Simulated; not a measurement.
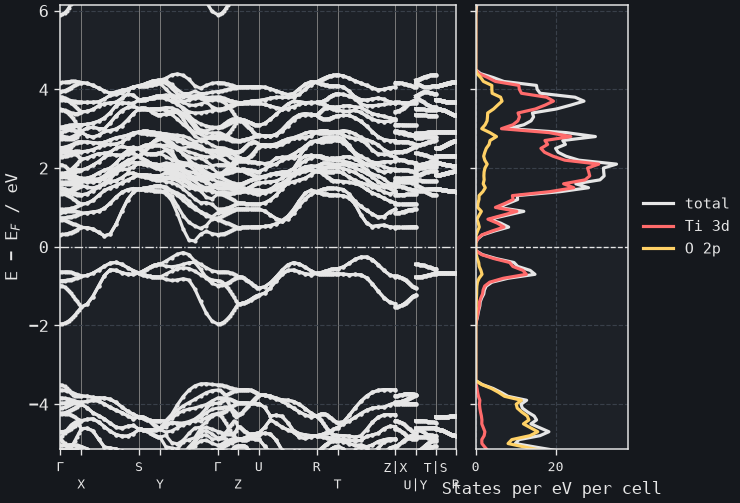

Band structure and density of states. Energies are counted from the Fermi level. The partial curves are projected on Löwdin-orthogonalised atomic shells.

Structure: Ti$_{2}$O$_{3}$, space group Pnma, 20 atoms in the cell.

Computed with an electronic-structure code: DFT r2SCAN, scalar-relativistic, plane waves, PAW, no spin polarisation, 6×12×6 k mesh, 500 eV cutoff.

### Metal, semiconductor or insulator, and what is the gap?

The bands leave a gap. The gap along this path is 0.29 eV and indirect, from the valence-band top between Y and Γ to the conduction-band bottom between Y and Γ; the smallest direct gap is 0.37 eV, between Y and Γ.

### How wide is the upper valence band?

The upper group of valence states starts about 1.8 eV under the valence-band top (which lies at −0.1 eV on this axis), with a gap beneath it; it holds about 8 electrons a cell.

### What are the direct gaps at T, X and Γ?

The direct gaps are 1.87 eV at T, 1.24 eV at X and 0.95 eV at Γ.

Time and hardware: the r2SCAN single point behind this (20 atoms in its input) took 7 min of wall time on 4 threads of Intel Xeon at 2.5 GHz (Skylake/Cascade Lake), with a peak memory of 4.7 GiB. The host was shared, so the time is rough. The program was a development build.
